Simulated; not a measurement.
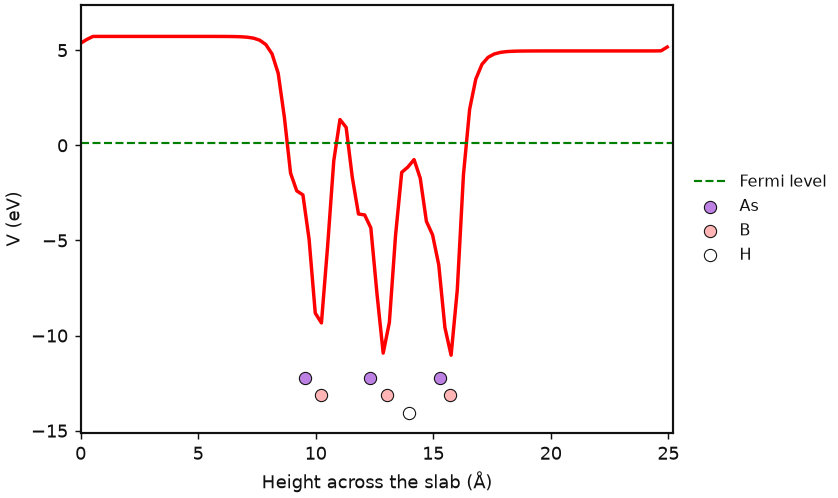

Plane-averaged electrostatic potential energy of an electron across the slab; circles at the bottom mark the heights of the atoms (positions after relaxation). System: a (111) slab cut from BAs (F-43m), of composition B3As3H (not the bulk's), ended by B above and As below, 7 atoms in the cell. Method: DFT r2SCAN, scalar-relativistic, plane waves, PAW, spin-polarised, 9×9×1 k mesh, 500 eV cutoff, Gaussian smearing of 0.05 eV.

The work function is 4.84 eV at the right face and 5.60 eV at the left. The vacuum level is 0.76 eV higher at the left than at the right, so the slab carries a dipole along its normal; the ramp in the vacuum, at or near the edge of the plot, is the dipole correction that keeps each side flat. The outermost atoms are 6.2 Å apart, which leaves 19.0 Å of vacuum in a cell 25.2 Å high.

The run may have settled in a state above the lowest, so this need not be the ground state.

Time and hardware: the r2SCAN relaxation behind this (7 atoms in its input) needed 4 min on 2 threads of Arm Neoverse V2, with a peak memory of 1.1 GiB. The host was shared, and the program was a development build.
